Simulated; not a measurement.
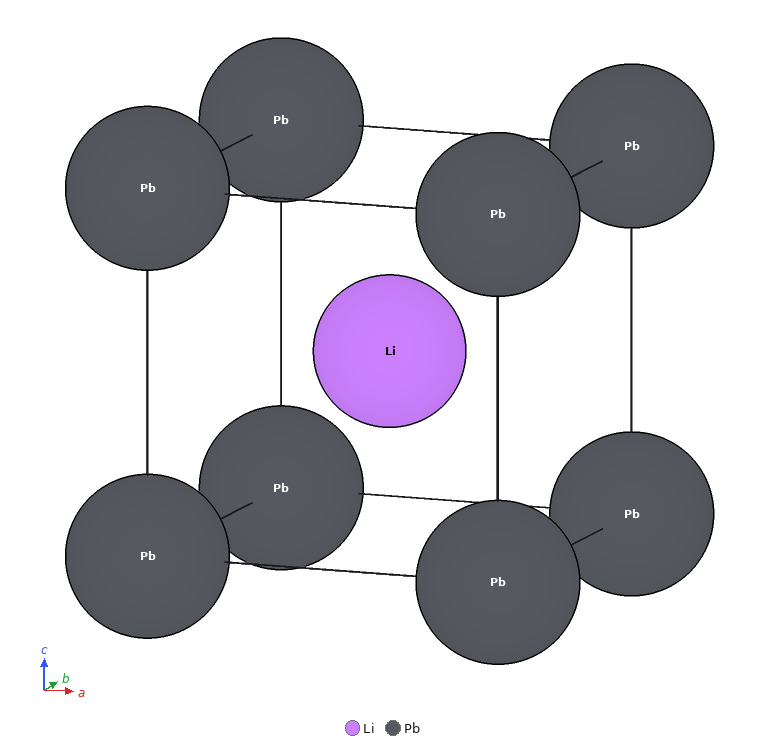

This spheres-only model is shown slightly off an axis. The wireframe shows the conventional unit cell.

LiPb, caesium chloride (CsCl, B2) type, space group Pm-3m (No. 221), a = 3.576 Å, b = 3.576 Å, c = 3.576 Å, α = 90.00°, β = 90.00°, γ = 90.00°. The initial geometry was a structure as deposited in the Crystallography Open Database. Earlier steps of the study may have refined or changed the cell and positions. The program was used for an electronic-structure calculation on it.

This one geometry was computed with an electronic-structure code (DFT, plane waves, PAW) at four levels of theory: LDA, PBE with spin-orbit coupling, r2SCAN and PBE.

Which level gives the highest pressure at this volume, and what does that say about its equilibrium volume?

Highest: PBE with spin-orbit coupling (0.0 GPa) and PBE (0.0 GPa), which points to the largest equilibrium volume. Lowest, with the smallest volume: LDA (-3.1 GPa). Levels within 0.5 GPa of each other can't be told apart.

How does the band gap change with the level of theory?

All levels give a metal.

Collect the results in a table.

| level | cutoff (eV) | k-mesh of the run's cell | gap (eV) | pressure (GPa) |
| --- | --- | --- | --- | --- |
| LDA | 420 | 12×12×12 | metal | -3.1 |
| PBE with spin-orbit coupling | 420 | 12×12×12 | metal | 0.0 |
| r2SCAN | 500 | 12×12×12 | metal | -0.9 |
| PBE | 420 | 12×12×12 | metal | 0.0 |

Gaps are taken on the k-mesh or band path of each run.

Wall time of the runs with 2 atoms in the input: LDA single point, 23 s; PBE single point, 26 s; PBE single point with spin-orbit coupling, 26 s; r2SCAN single point, 32 s. They ran on one thread of Intel Xeon Platinum 8259CL (Skylake/Cascade Lake), where recorded. This isn't a like-for-like benchmark. Some hosts were shared with other jobs. The program was a development build.
